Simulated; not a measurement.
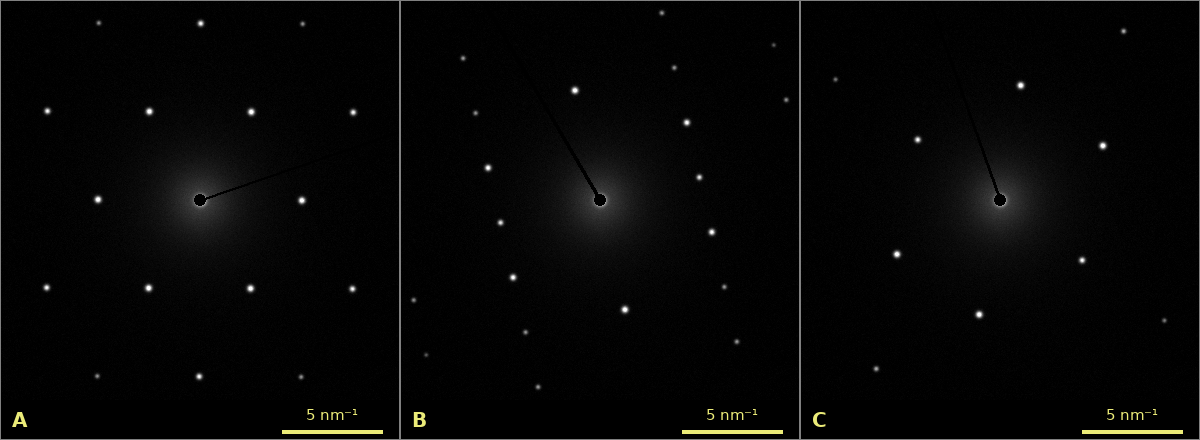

Kinematic zone-axis patterns, calculated for 200 keV electrons with B = 0.5 Å².

All three come from Be, space group P6_3/mmc (No. 194), a = 2.266 Å, c = 3.559 Å (hexagonal axes). Structure: the geometry relaxed with DFT, PBE, plane waves (420 eV) with PAW, scalar-relativistic.

```cif
data_structure
_symmetry_space_group_name_H-M 'P6_3/mmc'
_symmetry_Int_Tables_number 194
_cell_length_a 2.2657
_cell_length_b 2.2657
_cell_length_c 3.5587
_cell_angle_alpha 90.000
_cell_angle_beta 90.000
_cell_angle_gamma 120.000
_cell_volume 15.82
loop_
_atom_site_label
_atom_site_type_symbol
_atom_site_symmetry_multiplicity
_atom_site_Wyckoff_symbol
_atom_site_fract_x
_atom_site_fract_y
_atom_site_fract_z
_atom_site_occupancy
Be1 Be 2 c 0.33333 0.66667 0.25000 1
```

> Assign the zone axes [001], [100], [101] to A, B and C.

A is [001]: hexagonal net of 1 -1 0 at d = 1.96 Å and 1 0 0 at d = 1.96 Å, at 60.0°. B is [100]: rectangular net of 0 0 1 (itself extinct) at d = 3.56 Å and 0 1 0 at d = 1.96 Å, at 90.0°. C is [101]: centred rectangular net of 0 1 0 at d = 1.96 Å and 1 0 -1 at d = 1.72 Å, at 64.0°.

The PBE relaxation behind this (2 atoms in its input) took 9.2 s of wall time on one thread (processor not recorded). The program was a development build.
